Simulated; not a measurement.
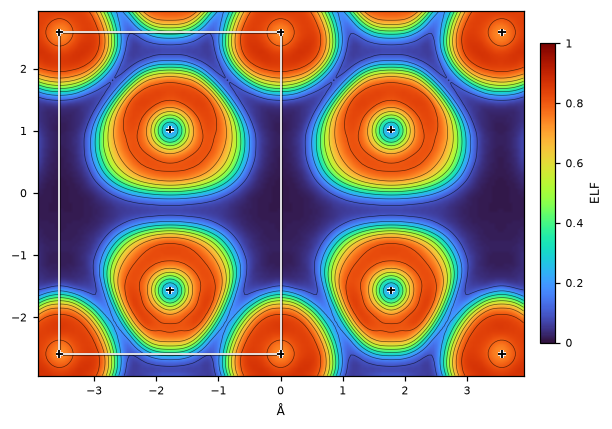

The ELF on a plane through atoms (crosses mark nuclei in the plane).

All numbers below come from an electronic-structure code, Kohn-Sham DFT of a periodic cell, PBE0, built-in PAW.

Candidates:
A. SnO$_{2}$, a = 4.74 Å, b = 4.74 Å, c = 3.19 Å, α = 90.00°, β = 90.00°, γ = 90.00°. Space group P4₂/mnm.
B. HfO$_{2}$, a = 3.56 Å, b = 3.56 Å, c = 5.17 Å, α = 90.00°, β = 90.00°, γ = 90.00°. Space group P4₂/nmc; a structure from a database of computed crystals, not necessarily the ambient phase; computed pressure about 4 GPa in this cell.
C. TiW, a = 3.21 Å, b = 4.54 Å, c = 4.50 Å, α = 90.00°, β = 90.00°, γ = 90.00°. Space group Cmmm; a structure from a database of computed crystals, not necessarily the ambient phase; computed pressure about −5 GPa in this cell.

> Which system is this?

Candidate B: HfO$_{2}$ on the (010) plane of the conventional cell, which holds Hf and O. Hf–O (2.05 Å): the ELF peaks at about 0.85 in the valence shell of O, 0.6 Å from its nucleus, and drops to about 0.20 between the two atoms (no shared electron pair shows on this line). Hf–O (2.37 Å): the ELF peaks at about 0.85 in the valence shell of O, 0.6 Å from its nucleus, and drops to about 0.10 between the two atoms: no shared electron pair shows on this line.

Wall times: PBE0 single point (2 atoms), 30 s; PBE0 band structure (2 runs, 6 atoms), 63 s to 2.3 min each. They ran on one NVIDIA H100 GPU, with 2 threads of AMD EPYC 7R13 (Zen 3). Each time covers all that its run computed. The hosts were shared, and the program was a development build.
